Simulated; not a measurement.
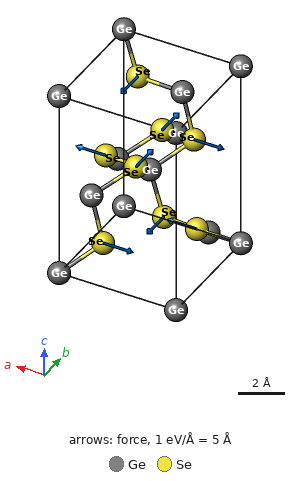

Starting geometry of solid GeSe₂ (set up in I-42d) with the computed forces as blue arrows. Style: ball-and-stick. Shown: the conventional cell (2 times the calculation's cell), from a free direction. Lengths and directions refer to the drawn axes.

Case: dispersion relaxed: D3(BJ)+ATM.

Computed with an electronic-structure code, DFT PBE+D3(BJ)+ATM, scalar-relativistic, plane waves, PAW. (plane-wave cutoff 420 eV; k-point mesh 6 × 6 × 6; occupations gaussian; smearing width 0.02 eV; no spin polarisation; cell and atoms relaxed; force threshold 0.01 eV/Å; at most 60 steps)

**Is this structure relaxed? If not, where do the atoms go?**

It isn't relaxed: the largest force vector, on Se atoms, is 0.31 eV/Å. The atoms end up moving mostly along the starting forces (cosine between the two patterns 1.00). The largest moves relative to the cell, 0.12 Å, are those of Se atoms. Ge stays in place. The volume changes by −5.4 %, with a = b 5.937 → 5.677 Å (−4.4 %), c 9.571 → 9.903 Å (+3.5 %). Some distances before and after: Ge–Se 2.373 → 2.390 Å. Among the angles between lasting bonds that change: Ge–Se–Ge 106.9° → 104.0°. The space group stays I-42d (No. 122). Over 6 accepted moves (7 points after the start) the energy falls by 51.7 meV per cell of the calculation. Largest force component: 0.31 eV/Å at the start, under 0.0001 eV/Å at the end. The pressure goes from 0.46 to 0.00 GPa. The SCF was repeated once at an unchanged geometry on a basis and grid sized afresh for the cell, which shifted the energy by 0.8 meV per cell of the calculation at most.

Time and hardware: the PBE+D3(BJ)+ATM cell relaxation behind this (6 atoms in its input) took 3 min of wall time on one thread of Intel Xeon Platinum 8259CL (Skylake/Cascade Lake), with a peak memory of 0.61 GiB. Command: `dft run input.yaml --threads 1 --pin off --max-ram 2560MiB --backend cpu --events-out ev --progress --plain --runs-dir out`. The host was shared, so the time is rough. The program was a development build.
